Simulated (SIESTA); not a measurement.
**Hf: 7 runs along one coordinate**

System: Hf (Fm-3m, 1 atom in the cell).
Method: Kohn-Sham DFT of a periodic cell, LDA, PseudoDojo 0.4 standard, converted to PSML, no spin polarisation (SIESTA 5.4.2).

The 7 runs differ only in the geometry, by an even scaling of the cell at fixed fractional positions. The structure derives from an entry of the Crystallography Open Database.

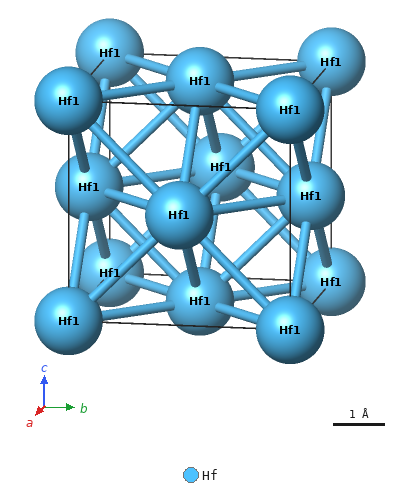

Figure 1. The structure of run 4 (ball-and-stick view of the cell 4 times as large as that of the calculation, set on its symmetry axes, seen slightly off an axis; atoms are numbered from 1 in the order of the input).

## Input of run 4
```
SystemName                      Hf
SystemLabel                     Hf
NumberOfSpecies                 1
NumberOfAtoms                   1
%block ChemicalSpeciesLabel
  1  72 Hf
%endblock ChemicalSpeciesLabel

LatticeConstant                 1.0 Ang
%block LatticeVectors
     0.0000000000     2.2200000000     2.2200000000
     2.2200000000     0.0000000000     2.2200000000
     2.2200000000     2.2200000000     0.0000000000
%endblock LatticeVectors
AtomicCoordinatesFormat         Fractional
%block AtomicCoordinatesAndAtomicSpecies
     0.0000000000     0.0000000000     0.0000000000  1  Hf
%endblock AtomicCoordinatesAndAtomicSpecies

%block kgrid.MonkhorstPack
   10   0   0  0.0
    0  10   0  0.0
    0   0  10  0.0
%endblock kgrid.MonkhorstPack
XC.Functional                   LDA
XC.Authors                      PW92
PAO.BasisSize                   DZP
PAO.EnergyShift                 0.003 Ry
Mesh.Cutoff                     800 Ry
OccupationFunction              FD
ElectronicTemperature           0.05 eV
MaxSCFIterations                120
SCF.MustConverge                false
SCF.Mixer.Method                Pulay
SCF.Mixer.Weight                0.25
SCF.Mixer.History               8
SCF.DM.Tolerance                5.0e-05
SCF.H.Tolerance                 1.0e-03 eV
WriteForces                     true
Charge.Mulliken                 end
%block PAO.Basis
  Hf 5
  n=5 0 2
    3.241 0.000
  n=6 0 2
    8.098 0.000
  n=5 1 2
    3.929 0.000
  n=6 1 1
    8.098
  n=5 2 2
    7.811 0.000
%endblock PAO.Basis
```

Command:
```bash
siesta < Hf.fdf > Hf.out 2>&1
```

Run 3 differs from it as follows:
```diff
-     0.0000000000     2.2200000000     2.2200000000
-     2.2200000000     0.0000000000     2.2200000000
-     2.2200000000     2.2200000000     0.0000000000
+     0.0000000000     2.2051002222     2.2051002222
+     2.2051002222     0.0000000000     2.2051002222
+     2.2051002222     2.2051002222     0.0000000000
```

## Results, with one run withheld

| run | volume per atom (Å³) | free energy per atom, from the lowest run given (meV) | pressure (GPa) |
| --- | --- | --- | --- |
| 1 | 20.569 | 0.76 | 1.65 |
| 2 | 21.007 | 0.00 | −1.02 |
| 3 | 21.444 | ? | ? |
| 4 | 21.882 | 19.11 | −5.78 |
| 5 | 22.320 | 37.83 | −7.87 |
| 6 | 22.757 | 61.89 | −9.72 |
| 7 | 23.195 | 90.86 | −11.42 |

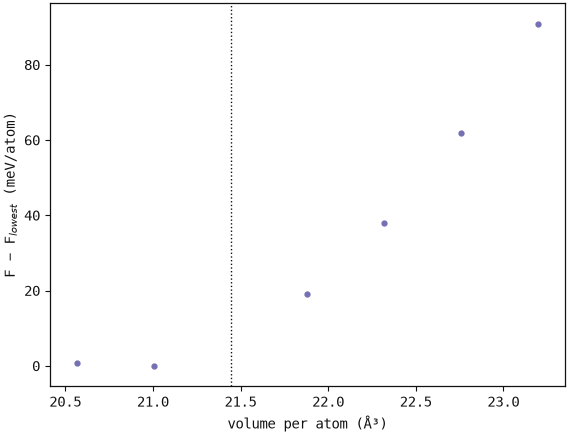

Figure 2. Free energy per atom of the runs given; the dotted line marks run 3.

Estimate the energy of run 3 from the others.

A cubic polynomial in V^(−2/3) (the Birch–Murnaghan form), fitted to the 6 runs given, misses them by at most 0.02 meV per atom. With x = V^(−2/3) − 0.12767 Å⁻², it reads F = 20.566 − 9633 x + 1.1063e+06 x² − 2.2377e+06 x³ (meV per atom). At run 3 it gives 6.31 meV per atom, and the run itself gives 6.30. The slope of the fit gives a pressure −dF/dV of −3.54 GPa there, and the run prints −3.56 GPa. The fit has its minimum at 20.832 Å³ per atom, where V d²F/dV² gives 128 GPa: the bulk modulus at this level, since symmetry fixes the shape and the positions.

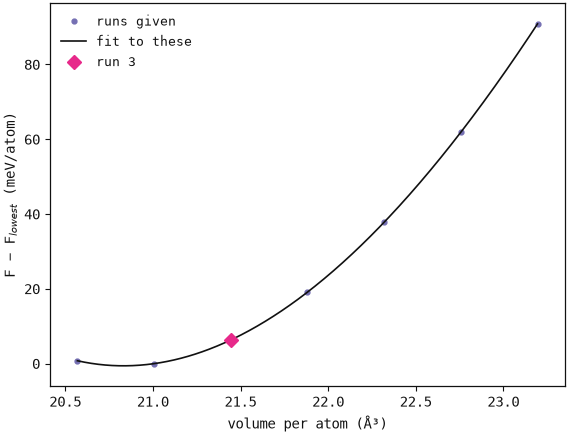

Figure 3. The fit and the withheld run.

## Some lines of the output (run 3)
```
[...]
outcell: Cell volume (Ang**3)        :     21.4445
stepf: Fermi-Dirac step function
siesta: Etot    =     -1535.472011
siesta: FreeEng =     -1535.484054
        iscf     Eharris(eV)        E_KS(eV)     FreeEng(eV)     dDmax    Ef(eV) dHmax(eV)
siesta: E_KS(eV) =            -1535.6617
siesta: E_KS - E_eggbox =     -1535.6617
siesta: Etot    =     -1535.661724
siesta: FreeEng =     -1535.671997
siesta:         Fermi =      -4.961648
siesta: Cell volume =         21.444454 Ang**3
    Orbital volume contribution        =           1.528071 eV
```

Notes: Points of doubt noted for this run: mulliken charges of long orbitals. Spin–orbit coupling is left out, which matters for Hf. With a small basis of atomic orbitals these values can differ much from converged plane-wave results.

Run times: 7 timed runs behind this (LDA single point) took 58 to 76 s of wall time each (median 69 s), on one thread of AMD EPYC 7R43 (Zen 3). Launch command of the longest: `siesta Hf.fdf > Hf.out 2>&1`. The hosts were shared, so the times are rough.
